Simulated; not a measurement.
## Electronic structure of LiCl in real space

The calculation's input:

```
crystal:
  lattice:
    - [0.0, 2.56477, 2.56477]
    - [2.56477, 0.0, 2.56477]
    - [2.56477, 2.56477, 0.0]
  atoms:
    - { symbol: Cl, position: [0.5, 0.5, 0.5] }
    - { symbol: Li, position: [0.0, 0.0, 0.0] }
hamiltonian:
  xc: b3lyp
  pseudopotentials: { kind: paw }
kpoints:
  mp_grid: { grid: [5, 5, 5] }
scf:
  occupations: { method: fermi_dirac, width: 0.05 }
output:
  forces: true
  stress: true
  write_density: true
  write_potential: true
  elf: true
  volumetric_format: npy
relax:
  f_tol: 0.01
  max_steps: 40
  cell: { stress_tol: 0.05 }
```

Launched as:

```sh
dft run input.yaml --threads 2 --pin off --max-ram 5632MiB --backend cpu --events-out ev --progress --plain --runs-dir out
```

Below, planes, directions and counts refer to the conventional cell (a = 5.18 Å, b = 5.18 Å, c = 5.18 Å, α = 90.00°, β = 90.00°, γ = 90.00°).

The fields are those of the relaxed geometry.

Space group Fm-3m.

These are results of an electronic-structure code, Kohn-Sham DFT of a periodic cell, B3LYP, built-in PAW, not measurements.

The density is the valence pseudo-density of a PAW calculation; it isn't the true density close to the nuclei.

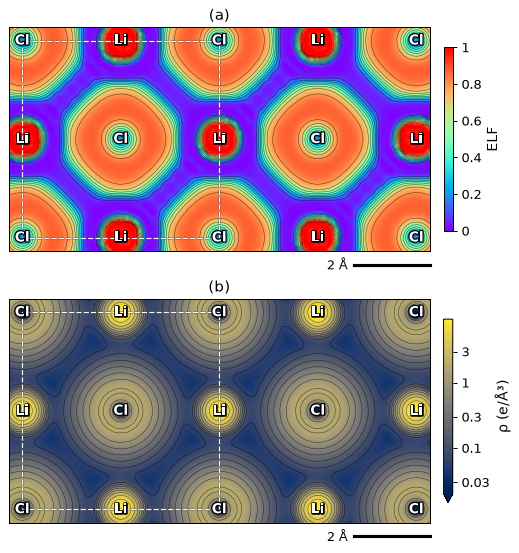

Figure 1. (a) ELF; (b) valence charge density (pseudo) on the (010) plane of the conventional cell.

Describe what can be read from this map.

Answer. Atoms in the plane: Cl and Li. Li–Cl (2.59 Å): ρ is about 0.21 e/Å³ halfway; the ELF peaks at about 0.90 in the valence shell of Cl, 0.8 Å from its nucleus, and falls to about 0 next to Li; a closed-shell, largely ionic contact. Between the atoms the lowest density in this plane is 0.04 e/Å³. The features right at Li lie inside the PAW spheres, where the map follows smoothed inner orbitals and isn't to be read closely.

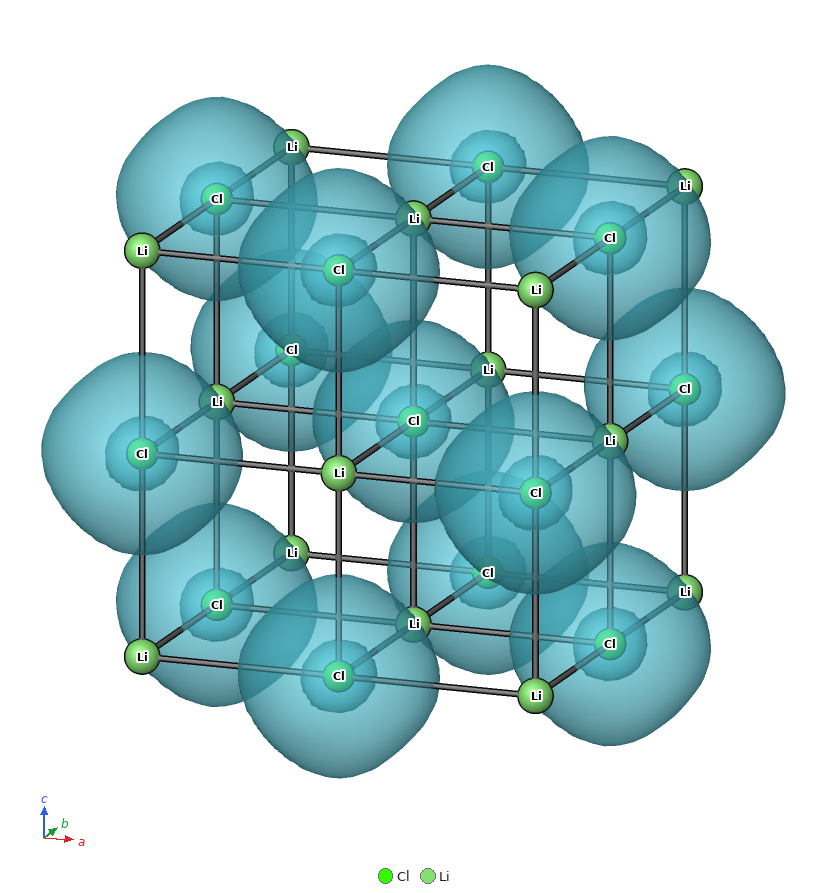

Figure 2. Isosurface of the electron localisation function at 0.75 (cyan), seen slightly off an axis. Core shells and regions of very low density are left out. Sticks mark near contacts.

Where are the electrons localised?

Answer. The ELF exceeds this value in four regions wrapped around Cl (the valence shell of each), counted in one cell of 8 atoms. Any copies at cell faces, edges or corners count once.

Does the calculation make it a metal, or give it a gap?

Answer. It is gapped, with a Kohn–Sham gap of 8.0 eV at the computed k-points, an upper bound to the gap of this method.

Time and hardware: the B3LYP cell relaxation behind this (2 atoms in its input) needed 12 s of wall time on 2 threads of AMD EPYC 9R45 (Zen 5), with a peak memory of 0.63 GiB. The host was shared, so the time is rough. The program was a development build.
